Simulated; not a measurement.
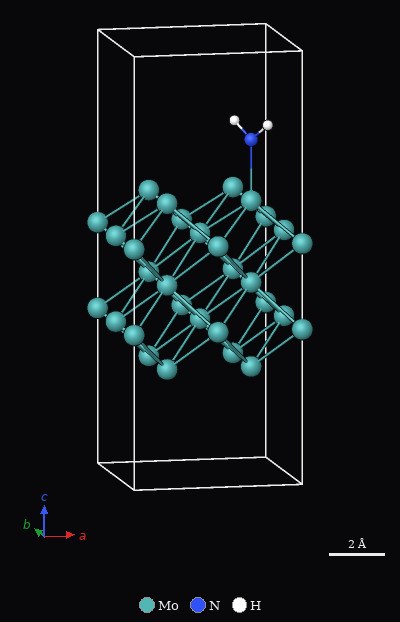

**Figure 1.** The structure as given in the input (ball-and-stick view of the cell of the calculation, with the vacuum cut short, seen slightly off an axis). An atom can appear more than once, as a periodic image.

## Run report: Mo20H2N, geometry relaxation (part 1 of 3)

Mo20H2N (slab, 23 atoms in the cell), computed with DFT PBE+D3(BJ), scalar-relativistic, plane waves, PAW, no spin polarisation.

The structure derives from an entry of the Crystallography Open Database. The input holds or restrains some coordinates. Forces given for the steps count only the free coordinates. It belongs to a series of runs on one base structure; here: NH2 put at a top Mo site.

Log:
```
Engine: dft, x86_64-unknown-linux-gnu
Pseudopotentials: kind: paw
Pseudopotential: Mo, paw, valence charge 14, recommended cutoff 420 eV (normal), Mo.paw
Pseudopotential: N, paw, valence charge 5, recommended cutoff 420 eV (normal), N.paw
Pseudopotential: H, paw, valence charge 1, recommended cutoff 420 eV (normal), H.paw
Functional definition: PBE
  parameter kappa = 0.804
  parameter beta = 0.06672455060314922
  exchange = pbe_x(kappa = kappa, mu = beta*pi^2/3)
  correlation = pbe_c(beta = beta)
Crystal: 23 atoms, lattice volume = 1014.092 Å³
Basis set: ecut = 420 eV, 19867 PW (Γ), exchange–correlation on 90×90×360 points (8 copies of the dense FFT grid, shifted against one another)
Bands: 173, of which v1, the nominal top of the filled ones, is band 144 counted from 1 (143 counted from 0)
Symmetry: 2 space group operations
Space group: P2 (ITA 3), of the structure as read, at distance tolerance 1.0e-4 Å
k-points: 13 of 25
Non-local potential: Mo, projectors of the file, l = 0: 3, l = 1: 2, l = 2: 2, l = 3: 1
Non-local potential: N, projectors of the file, l = 0: 2, l = 1: 2, l = 2: 1
Non-local potential: H, projectors of the file, l = 0: 2, l = 1: 1
PAW form: soft (Blöchl's): semilocal exchange-correlation on the pseudo side does not see the compensation charge
PAW one-centre angular grid: Mo, 590 points (default); XC on 64 Gauss nodes
PAW one-centre angular grid: N, 110 points (default); XC on 64 Gauss nodes
PAW one-centre angular grid: H, 110 points (default); XC on 64 Gauss nodes
Initial density: superposition of atomic densities (neutral atoms: chi_scale 0, normalization atom), corrected by the library's trained network
Initial wavefunctions: pseudopotential atomic-orbital guess
Functional: x = pbe(κ = 0.804, μ = 0.2195149727645171), c = pbe(β = 0.06672455060314922)
SCF iter   1: F=—  HF=-99531.239084 eV  |F-HF|=—  |Δ(HF+E_count)|=         —  Δρ=1.00e-2  dr2=7.51e0  ethr=1.77e-3  p=0.089 e·Å  D=1.58e-2 V/Å  ΔV_dip=-0.41 eV  dr2_dipole=1.72e0  V_vac-E_F(+/−)=3.67/4.08 eV  ⟨swp⟩=8.4  Hψ=9552  notcnv=0
efield: sawtooth ramp at fractional position 0.9821 (placed from the atoms, in the widest stretch of the axis that holds none; the zero of the levels goes with the place), width 0.0400; the density the first Hamiltonian is built on has a dipole p = 0.089 e·Å; the dipole correction subtracts the counter field D = 1.58e-2 V/Å, which shifts the + side's vacuum level by -0.41 eV against the − side's; the planar-averaged density in the ramp window peaks in size at 1.2e-5 e/Å³
preconditioner: auto → LDOS  [metal: Δε(μ)=0.023 eV  Ē_g=4.033 eV  σ=0.100 eV  W_gap=0.13  n_scr=166 (ndim 8)  ℏωp=13.1 eV  f_vac=0.597  D(μ)=33.36/eV (n_scr^D=264)  β→1.0]
SCF iter   2: F=—  HF=-99531.009909 eV  |F-HF|=—  |Δ(HF+E_count)|=   2.29e-1  Δρ=4.11e-3  dr2=2.01e-1  ethr=1.77e-3  p=0.084 e·Å  D=1.50e-2 V/Å  ΔV_dip=-0.39 eV  dr2_dipole=1.48e-4  V_vac-E_F(+/−)=3.62/4.01 eV  ⟨swp⟩=2.0  Hψ=2694  notcnv=0  defer=212
SCF iter   3: F=—  HF=-99531.001648 eV  |F-HF|=—  |Δ(HF+E_count)|=   8.26e-3  Δρ=2.41e-3  dr2=1.51e-1  ethr=6.99e-5  p=0.086 e·Å  D=1.53e-2 V/Å  ΔV_dip=-0.40 eV  dr2_dipole=2.97e-3  V_vac-E_F(+/−)=3.62/4.01 eV  ⟨swp⟩=3.0  Hψ=4185  notcnv=0  defer=224
SCF iter   4: F=—  HF=-99530.989375 eV  |F-HF|=—  |Δ(HF+E_count)|=   1.23e-2  Δρ=6.63e-4  dr2=1.27e-2  ethr=5.26e-5  p=0.087 e·Å  D=1.56e-2 V/Å  ΔV_dip=-0.40 eV  dr2_dipole=1.19e-3  V_vac-E_F(+/−)=3.62/4.02 eV  ⟨swp⟩=2.0  Hψ=2831  notcnv=0  defer=224
SCF iter   5: F=—  HF=-99530.988333 eV  |F-HF|=—  |Δ(HF+E_count)|=   1.04e-3  Δρ=2.50e-4  dr2=3.20e-3  ethr=4.44e-6  p=0.089 e·Å  D=1.59e-2 V/Å  ΔV_dip=-0.41 eV  dr2_dipole=4.21e-4  V_vac-E_F(+/−)=3.61/4.02 eV  ⟨swp⟩=2.5  Hψ=3113  notcnv=0  defer=210
SCF iter   6: F=—  HF=-99530.988301 eV  |F-HF|=—  |Δ(HF+E_count)|=   3.20e-5  Δρ=1.06e-4  dr2=4.71e-4  ethr=1.12e-6  p=0.091 e·Å  D=1.62e-2 V/Å  ΔV_dip=-0.42 eV  dr2_dipole=8.83e-5  V_vac-E_F(+/−)=3.61/4.03 eV  ⟨swp⟩=2.0  Hψ=2623  notcnv=0  defer=210
SCF iter   7: F=—  HF=-99530.988294 eV  |F-HF|=—  |Δ(HF+E_count)|=   6.98e-6  Δρ=3.57e-5  dr2=5.63e-5  ethr=1.64e-7  p=0.092 e·Å  D=1.65e-2 V/Å  ΔV_dip=-0.43 eV  dr2_dipole=4.97e-6  V_vac-E_F(+/−)=3.61/4.03 eV  ⟨swp⟩=2.1  Hψ=2832  notcnv=0  defer=210
SCF iter   8: F=-99530.988292 eV  HF=-99530.988293 eV  |F-HF|=7.14e-7  |Δ(HF+E_count)|=   9.25e-7  Δρ=9.39e-6  dr2=3.47e-6  ethr=7.84e-9  p=0.093 e·Å  D=1.66e-2 V/Å  ΔV_dip=-0.43 eV  dr2_dipole=7.51e-7  V_vac-E_F(+/−)=3.61/4.04 eV  ⟨swp⟩=23.7  Hψ=22564  notcnv=0
SCF 1 converged in 8 iterations: F = -99530.988292 eV  dr2 = 3.47e-6
  Residual-converged pass: ⟨swp⟩=1.0  Hψ=2301  notcnv=0  max |occ|·‖R‖ = 7.0e-9 eV (tolerance 1.0e-8 eV)  dr2=3.47e-6  dr2_onsite=2.80e-8  max |Δocc| = 2.3e-10
  greatest PAW one-centre occupation: 0.998 electrons in one spin orbital (limit 2), on the Mo atom at site 16 (counted from 0), in its partial waves of l = 0
relax step   1: F+E_penalty+E_count = -99530.98829217 eV  Δ(F+E_penalty+E_count) = +0.000e0 eV  max|allowed force component| = 3.373e0 eV/Å  Δτ_max = 0.0000 Å  (8 SCF iters, dr2 threshold 2.25e-5 eV, accepted)
Initial density: handed on by an earlier stage of this run
Initial wavefunctions: those handed on with the density
iter 1 solved again at ethr=1.21e-3 eV; its pass at ethr=3.10e-3 eV (dr2=3.47e0 eV) is discarded
SCF iter   1: F=—  HF=-99531.601799 eV  |F-HF|=—  |Δ(HF+E_count)|=         —  Δρ=6.62e-3  dr2=3.12e0  ethr=1.21e-3  p=0.093 e·Å  D=1.66e-2 V/Å  ΔV_dip=-0.43 eV  dr2_dipole=1.37e0  V_vac-E_F(+/−)=3.58/4.01 eV  ⟨swp⟩=1.0  Hψ=6681  notcnv=0  defer=222
efield: sawtooth ramp at fractional position 0.9821 (handed on by an earlier solve), width 0.0400; the density the first Hamiltonian is built on has a dipole p = 0.093 e·Å; the dipole correction subtracts the counter field D = 1.66e-2 V/Å, which shifts the + side's vacuum level by -0.43 eV against the − side's; the planar-averaged density in the ramp window peaks in size at 1.3e-6 e/Å³
preconditioner: auto → LDOS  [metal: Δε(μ)=0.001 eV  Ē_g=4.032 eV  σ=0.100 eV  W_gap=0.01  n_scr=166 (ndim 8)  ℏωp=13.1 eV  f_vac=0.597  D(μ)=35.41/eV (n_scr^D=288)  β→1.0]
SCF iter   2: F=—  HF=-99531.505389 eV  |F-HF|=—  |Δ(HF+E_count)|=   9.64e-2  Δρ=2.70e-3  dr2=9.51e-2  ethr=1.09e-3  p=0.219 e·Å  D=3.91e-2 V/Å  ΔV_dip=-1.01 eV  dr2_dipole=6.78e-4  V_vac-E_F(+/−)=3.04/4.05 eV  ⟨swp⟩=2.0  Hψ=2965  notcnv=0  defer=222
SCF iter   3: F=—  HF=-99531.497251 eV  |F-HF|=—  |Δ(HF+E_count)|=   8.14e-3  Δρ=1.59e-3  dr2=6.83e-2  ethr=3.31e-5  p=0.202 e·Å  D=3.60e-2 V/Å  ΔV_dip=-0.93 eV  dr2_dipole=5.74e-3  V_vac-E_F(+/−)=3.11/4.05 eV  ⟨swp⟩=3.1  Hψ=4465  notcnv=0  defer=225
SCF iter   4: F=—  HF=-99531.490210 eV  |F-HF|=—  |Δ(HF+E_count)|=   7.04e-3  Δρ=6.02e-4  dr2=9.15e-3  ethr=2.38e-5  p=0.207 e·Å  D=3.69e-2 V/Å  ΔV_dip=-0.95 eV  dr2_dipole=1.79e-3  V_vac-E_F(+/−)=3.09/4.05 eV  ⟨swp⟩=2.0  Hψ=2777  notcnv=0  defer=225
SCF iter   5: F=—  HF=-99531.489380 eV  |F-HF|=—  |Δ(HF+E_count)|=   8.31e-4  Δρ=1.57e-4  dr2=6.15e-4  ethr=3.19e-6  p=0.211 e·Å  D=3.77e-2 V/Å  ΔV_dip=-0.97 eV  dr2_dipole=3.31e-5  V_vac-E_F(+/−)=3.07/4.05 eV  ⟨swp⟩=2.0  Hψ=2926  notcnv=0  defer=225
SCF iter   6: F=-99531.489318 eV  HF=-99531.489368 eV  |F-HF|=5.01e-5  |Δ(HF+E_count)|=   1.20e-5  Δρ=5.17e-5  dr2=6.66e-5  ethr=3.48e-8  p=0.212 e·Å  D=3.79e-2 V/Å  ΔV_dip=-0.98 eV  dr2_dipole=4.85e-7  V_vac-E_F(+/−)=3.07/4.05 eV  ⟨swp⟩=23.7  Hψ=25286  notcnv=0
SCF 2 converged in 6 iterations: F = -99531.489318 eV  dr2 = 6.66e-5
[... from here on the iterations of each SCF are left out, up to the last one ...]
relax step   2: F+E_penalty+E_count = -99531.48931765 eV  Δ(F+E_penalty+E_count) = -5.010e-1 eV  max|allowed force component| = 3.772e-1 eV/Å  Δτ_max = 0.1968 Å  (6 SCF iters, dr2 threshold 1.00e-4 eV, accepted)
efield: sawtooth ramp at fractional position 0.9821 (handed on by an earlier solve), width 0.0400; the density the first Hamiltonian is built on has a dipole p = 0.212 e·Å; the dipole correction subtracts the counter field D = 3.79e-2 V/Å, which shifts the + side's vacuum level by -0.98 eV against the − side's; the planar-averaged density in the ramp window peaks in size at 1.2e-6 e/Å³
preconditioner: auto → LDOS  [metal: Δε(μ)=0.007 eV  Ē_g=4.081 eV  σ=0.100 eV  W_gap=0.04  n_scr=166 (ndim 8)  ℏωp=13.1 eV  f_vac=0.599  D(μ)=36.45/eV (n_scr^D=288)  β→1.0]
SCF 3 converged in 8 iterations: F = -99531.485297 eV  dr2 = 2.03e-6
relax step   3: F+E_penalty+E_count = -99531.48529699 eV  Δ(F+E_penalty+E_count) = +4.021e-3 eV  max|allowed force component| = 8.698e-1 eV/Å  Δτ_max = 0.1307 Å  (8 SCF iters, dr2 threshold 8.89e-6 eV, rejected (line search))
efield: sawtooth ramp at fractional position 0.9821 (handed on by an earlier solve), width 0.0400; the density the first Hamiltonian is built on has a dipole p = 0.228 e·Å; the dipole correction subtracts the counter field D = 4.07e-2 V/Å, which shifts the + side's vacuum level by -1.05 eV against the − side's; the planar-averaged density in the ramp window peaks in size at 2.1e-6 e/Å³
preconditioner: auto → LDOS  [metal: Δε(μ)=0.001 eV  Ē_g=4.073 eV  σ=0.100 eV  W_gap=0.00  n_scr=166 (ndim 8)  ℏωp=13.1 eV  f_vac=0.597  D(μ)=36.73/eV (n_scr^D=304)  β→1.0]
SCF 4 converged in 10 iterations: F = -99531.522252 eV  dr2 = 1.24e-8
relax step   4: F+E_penalty+E_count = -99531.52225196 eV  Δ(F+E_penalty+E_count) = -3.293e-2 eV  max|allowed force component| = 2.664e-1 eV/Å  Δτ_max = 0.0629 Å  (10 SCF iters, accepted)
efield: sawtooth ramp at fractional position 0.9821 (handed on by an earlier solve), width 0.0400; the density the first Hamiltonian is built on has a dipole p = 0.220 e·Å; the dipole correction subtracts the counter field D = 3.93e-2 V/Å, which shifts the + side's vacuum level by -1.02 eV against the − side's; the planar-averaged density in the ramp window peaks in size at 2.0e-6 e/Å³
preconditioner: auto → LDOS  [metal: Δε(μ)=0.005 eV  Ē_g=4.070 eV  σ=0.100 eV  W_gap=0.03  n_scr=166 (ndim 8)  ℏωp=13.1 eV  f_vac=0.598  D(μ)=36.54/eV (n_scr^D=304)  β→1.0]
SCF 5 converged in 6 iterations: F = -99531.525029 eV  dr2 = 4.56e-7
relax step   5: F+E_penalty+E_count = -99531.52502919 eV  Δ(F+E_penalty+E_count) = -2.777e-3 eV  max|allowed force component| = 3.686e-2 eV/Å  Δτ_max = 0.0581 Å  (6 SCF iters, dr2 threshold 4.44e-6 eV, accepted)
efield: sawtooth ramp at fractional position 0.9821 (handed on by an earlier solve), width 0.0400; the density the first Hamiltonian is built on has a dipole p = 0.216 e·Å; the dipole correction subtracts the counter field D = 3.85e-2 V/Å, which shifts the + side's vacuum level by -1.00 eV against the − side's; the planar-averaged density in the ramp window peaks in size at 2.0e-6 e/Å³
preconditioner: auto → LDOS  [metal: Δε(μ)=0.006 eV  Ē_g=4.071 eV  σ=0.100 eV  W_gap=0.03  n_scr=166 (ndim 8)  ℏωp=13.1 eV  f_vac=0.598  D(μ)=36.50/eV (n_scr^D=304)  β→1.0]
SCF 6 converged in 6 iterations: F = -99531.525137 eV  dr2 = 4.17e-8
relax step   6: F+E_penalty+E_count = -99531.52513702 eV  Δ(F+E_penalty+E_count) = -1.078e-4 eV  max|allowed force component| = 3.686e-2 eV/Å  Δτ_max = 0.0116 Å  (6 SCF iters, accepted)
SCF iter   1: F=—  HF=-99531.525408 eV  |F-HF|=—  |Δ(HF+E_count)|=         —  Δρ=6.03e-4  dr2=1.32e-3  ethr=9.03e-6  p=0.216 e·Å  D=3.86e-2 V/Å  ΔV_dip=-1.00 eV  dr2_dipole=5.22e-5  V_vac-E_F(+/−)=3.05/4.04 eV  ⟨swp⟩=3.0  Hψ=3578  notcnv=0  defer=2
efield: sawtooth ramp at fractional position 0.9821 (handed on by an earlier solve), width 0.0400; the density the first Hamiltonian is built on has a dipole p = 0.216 e·Å; the dipole correction subtracts the counter field D = 3.86e-2 V/Å, which shifts the + side's vacuum level by -1.00 eV against the − side's; the planar-averaged density in the ramp window peaks in size at 2.0e-6 e/Å³
preconditioner: auto → LDOS  [metal: Δε(μ)=0.006 eV  Ē_g=4.070 eV  σ=0.100 eV  W_gap=0.03  n_scr=166 (ndim 8)  ℏωp=13.1 eV  f_vac=0.598  D(μ)=36.48/eV (n_scr^D=288)  β→1.0]
SCF iter   2: F=—  HF=-99531.525724 eV  |F-HF|=—  |Δ(HF+E_count)|=   3.16e-4  Δρ=8.91e-5  dr2=8.60e-5  ethr=4.60e-7  p=0.216 e·Å  D=3.86e-2 V/Å  ΔV_dip=-1.00 eV  dr2_dipole=6.22e-8  V_vac-E_F(+/−)=3.05/4.04 eV  ⟨swp⟩=3.0  Hψ=3459  notcnv=0  defer=2
SCF iter   3: F=—  HF=-99531.525223 eV  |F-HF|=—  |Δ(HF+E_count)|=   5.01e-4  Δρ=6.62e-5  dr2=4.87e-5  ethr=3.00e-8  p=0.217 e·Å  D=3.86e-2 V/Å  ΔV_dip=-1.00 eV  dr2_dipole=8.08e-7  V_vac-E_F(+/−)=3.04/4.04 eV  ⟨swp⟩=3.0  Hψ=4397  notcnv=0  defer=2
SCF iter   4: F=—  HF=-99531.525220 eV  |F-HF|=—  |Δ(HF+E_count)|=   3.18e-6  Δρ=1.25e-5  dr2=2.25e-6  ethr=1.70e-8  p=0.216 e·Å  D=3.86e-2 V/Å  ΔV_dip=-1.00 eV  dr2_dipole=1.35e-8  V_vac-E_F(+/−)=3.04/4.04 eV  ⟨swp⟩=2.0  Hψ=2829  notcnv=0  defer=2
SCF iter   5: F=—  HF=-99531.525220 eV  |F-HF|=—  |Δ(HF+E_count)|=   3.94e-7  Δρ=6.44e-6  dr2=1.11e-6  ethr=7.82e-10  p=0.216 e·Å  D=3.86e-2 V/Å  ΔV_dip=-1.00 eV  dr2_dipole=1.21e-8  V_vac-E_F(+/−)=3.04/4.04 eV  ⟨swp⟩=3.0  Hψ=4328  notcnv=0  defer=2
SCF iter   6: F=-99531.525220 eV  HF=-99531.525220 eV  |F-HF|=2.29e-8  |Δ(HF+E_count)|=   4.17e-8  Δρ=1.57e-6  dr2=4.50e-8  ethr=3.48e-11  p=0.216 e·Å  D=3.86e-2 V/Å  ΔV_dip=-1.00 eV  dr2_dipole=6.76e-11  V_vac-E_F(+/−)=3.04/4.04 eV  ⟨swp⟩=16.7  Hψ=19337  notcnv=0
SCF 7 converged in 6 iterations: F = -99531.525220 eV  dr2 = 4.50e-8
relax step   7: F+E_penalty+E_count = -99531.52522035 eV  Δ(F+E_penalty+E_count) = -8.333e-5 eV  max|allowed force component| = 9.391e-3 eV/Å  Δτ_max = 0.0245 Å  (6 SCF iters, accepted)
```

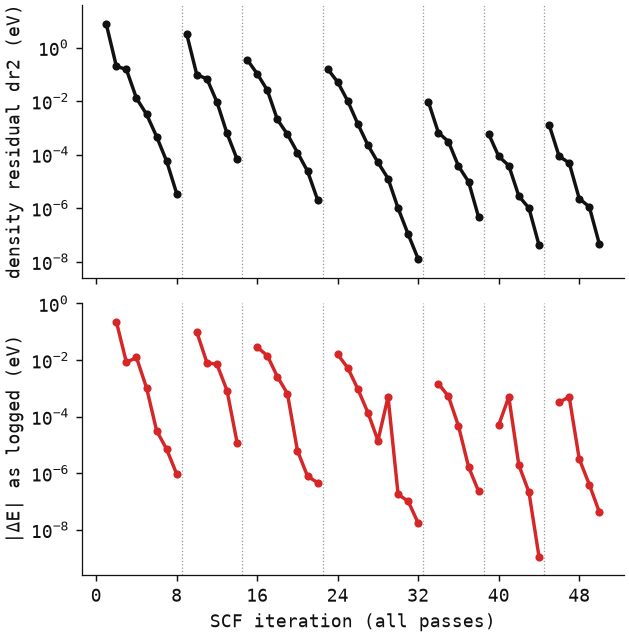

**Figure 2.** Convergence of the self-consistent field: density residual dr2 and size of the energy change against the SCF iteration. The dotted lines part the SCF passes of the relaxation: geometry steps, rejected trials and re-solves on a re-selected basis. The 7 passes take 6 to 10 iterations each, 50 in all.

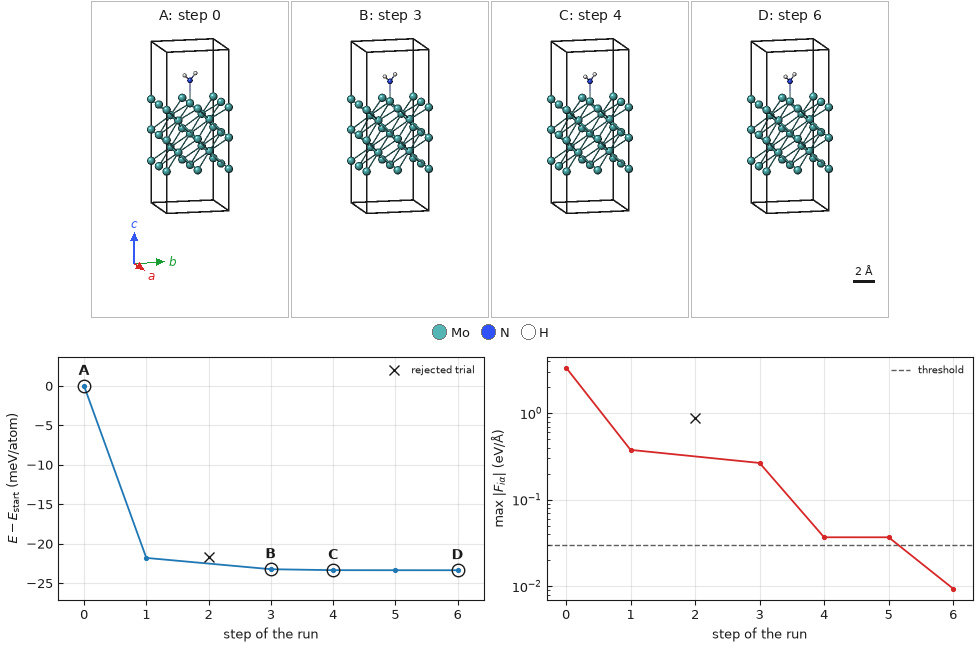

**Figure 3.** Frames of the restrained relaxation (ball-and-stick view of the cell of the calculation, with the vacuum cut short (origin shifted), seen slightly off an axis) above the curves, on which the letters mark them (the first geometry is step 0 here and step 1 in the log).

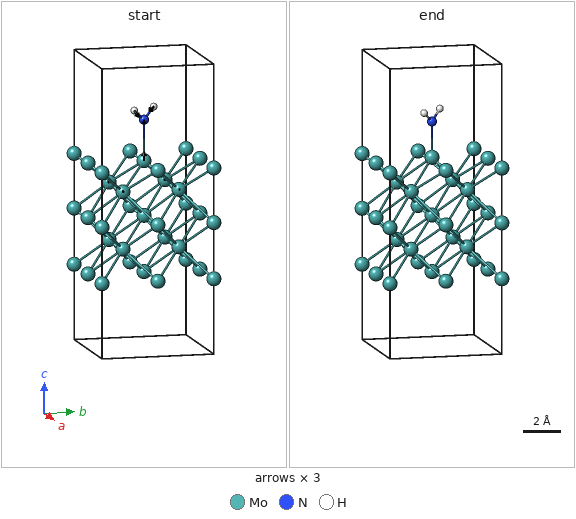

**Figure 4.** Before (left) and after (right) the restrained relaxation, at one scale (ball-and-stick view of the cell of the calculation, with the vacuum cut short (origin shifted), seen slightly off an axis). The black arrows give the displacements, magnified 3 times. The largest moves, 0.19 Å, are those of Mo20, H22 and H23. Largest moves by element: Mo 0.19 Å, H 0.19 Å, N 0.10 Å. The lattice vectors keep their values. Among the contacts that change: Mo20–N21 2.260 → 1.976 Å, Mo14–Mo20 2.609 → 2.745 Å, Mo13–Mo20 2.609 → 2.678 Å, Mo12–Mo13 2.749 → 2.793 Å. Among the angles that change: Mo13–Mo20–Mo16 116.1° → 108.9°, Mo14–Mo20–Mo15 116.1° → 109.9°, H22–N21–H23 106.0° → 109.7°. Over 6 geometry steps the energy falls by 23.3 meV per atom. The largest force component goes from 3.4 to 0.0094 eV/Å. The line search rejected the trial step at point 2 (counted from 0) and went back. (Atoms are counted from 1 in the order of the input.)

Run time: the PBE+D3(BJ) relaxation behind this (23 atoms in its input) took 5 min on 4 threads of Intel Xeon 6975P-C (Granite Rapids), with a peak memory of 4.1 GiB. Command: `dft run input.yaml --threads 4 --pin off --max-ram 10240MiB --backend cpu --events-out ev --progress --plain --runs-dir out`. The host was shared, so the time is rough. The program was a development build.
